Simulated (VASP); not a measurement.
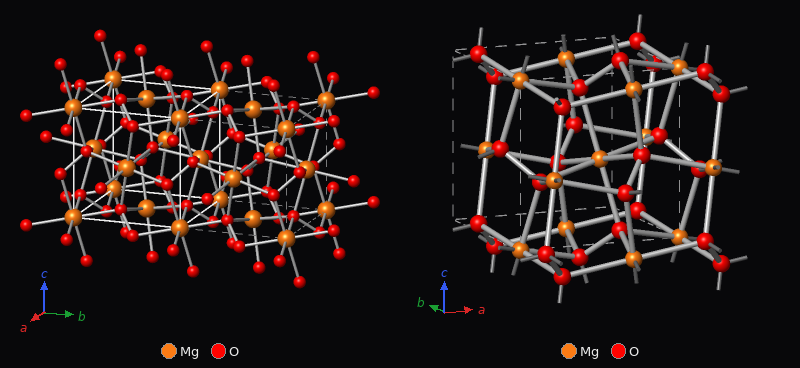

Left: the structure. Right: its underlying net. Nodes are coloured by element. Short stubs are edges that leave the cut-out.

System MgO₂ (space group Pa-3, No. 205); source of the atomic positions: coordinates from a relaxation with VASP 6.6.1, VASP Kohn-Sham DFT of a periodic cell, PBEsol with D3, VASP PAW PBE potentials, recommended.

Bonds are taken as Mg–O below 2.3 Å and O–O below 1.7 Å; no other contact counts. The graph is simplified in the usual way: terminal and isolated atoms are pruned, two-connected atoms become edges.

The result is a binodal (4,6)-connected, three-periodic net: O is a 4-connected node; Mg is a 6-connected node, in the ratio 2:1. It is a single net, without interpenetration.

```
node  links  point symbol  coordination sequence
   O      4            5⁶         4 18 37 70 105
  Mg      6        5¹²·8³         6 18 44 68 120
```

Timing: the PBEsol+D3 cell relaxation behind this (12 atoms in its input) took 3.4 min of wall time on one MPI rank of Intel Xeon 6975P-C (Granite Rapids). Launch command: `mpirun -np 1 vasp_std > vasp.out`. The host was shared, so the time is rough.
